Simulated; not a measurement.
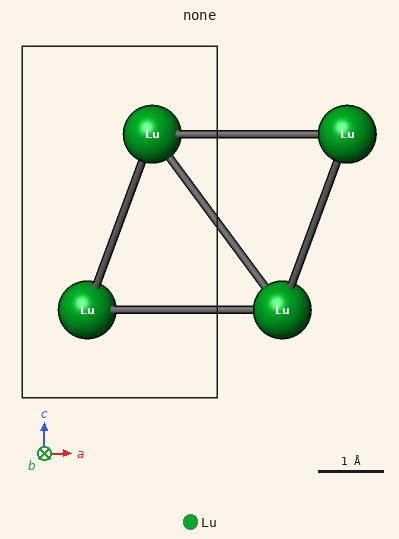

Solid Lu (set up in P6_3/mmc), relaxed (cell and atoms) with several dispersion corrections. The picture shows the result with none. A ball-and-stick model of the cell of the calculation, repeated 2 × 1 × 1 with one cell outlined, seen along the b axis.

Computed with an electronic-structure code: r2SCAN, built-in PAW. Settings: plane-wave cutoff 500 eV; k-point mesh 9 × 9 × 5; occupations fermi-dirac; smearing width 0.05 eV; no spin polarisation; cell and atoms relaxed; force threshold 0.01 eV/Å.

```tsv
dispersion correction	volume (Å³/atom)	a (Å)	c (Å)
none	29.088	3.505	5.469
D3(BJ)	28.487	3.481	5.428
D4	?	?	?
rVV10	28.554	3.484	5.433
D3(BJ)-ATM	28.654	3.488	5.440
```

### One row is withheld. What does the calculation give there?

With D4 the volume falls between D3(BJ)-ATM (28.654) and none (29.088). The calculation gives 28.893 Å³/atom (a = 3.497 Å, c = 5.456 Å). In order of volume: D3(BJ) < rVV10 < D3(BJ)-ATM < D4 < none; the spread is 2.1 %.

Whether another phase lies lower wasn't checked.

Timing: 5 timed runs behind this (inputs of 2 atoms) took 9.9 to 15 s of wall time each (median 10 s), on 2 threads of Intel Xeon 6975P-C (Granite Rapids). Of these: r2SCAN cell relaxation, 9.9 s; r2SCAN+D4 cell relaxation, 11 s. Each time covers all that its run computed. The hosts were shared, so the times are rough. The program was a development build.
